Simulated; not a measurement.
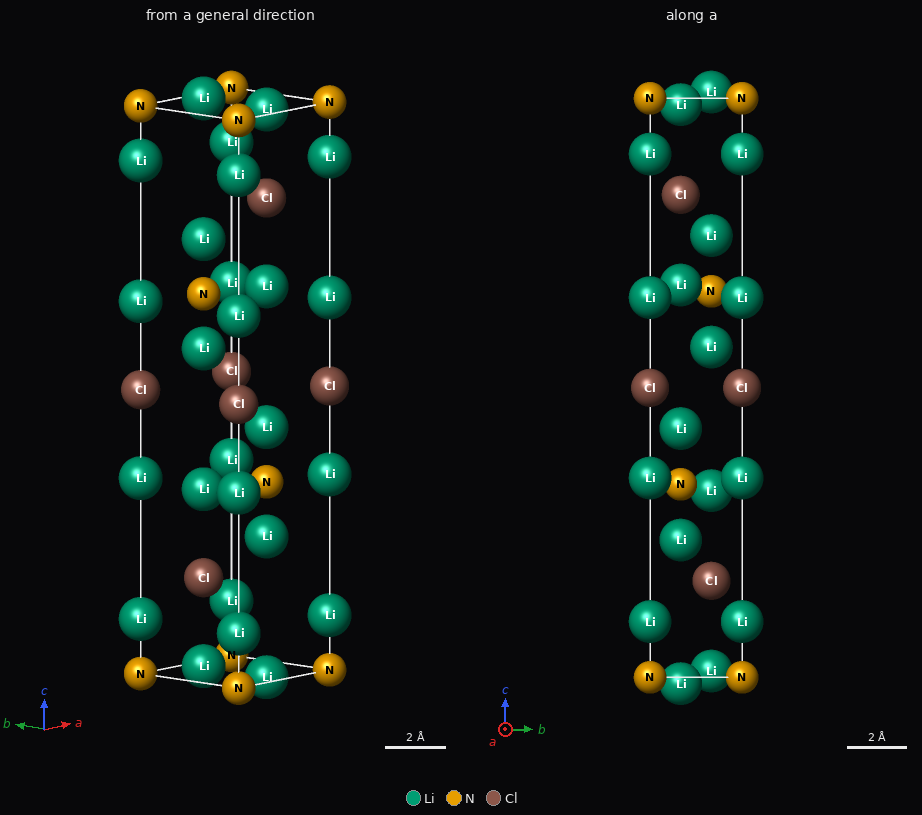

Spheres-only model, viewed from a general direction and along the a axis. The lines enclose the conventional unit cell; boundary atoms appear with their images.

**Determine the stoichiometry.**

Li$_{4}$NCl. The cell holds 12 Li, 3 N, 3 Cl, counting shared atoms by their share.

**To which lattice type does it belong?**

Rhombohedral (trigonal R) lattice; the crystal system is trigonal.

**State the space group and its number.**

R-3m (No. 166), with Li on 6c, Li on 6c, N on 3a and Cl on 3b.

The structure was taken from a structure listed in the Materials Project. The geometry was optimised with DFT PBE, scalar-relativistic, plane waves, PAW.

Time and hardware: the PBE cell relaxation behind this (6 atoms in its input) took 77 s of wall time on one thread of Arm Neoverse V1, with a peak memory of 0.5 GiB. The host was shared, so the time is rough. The program was a development build.
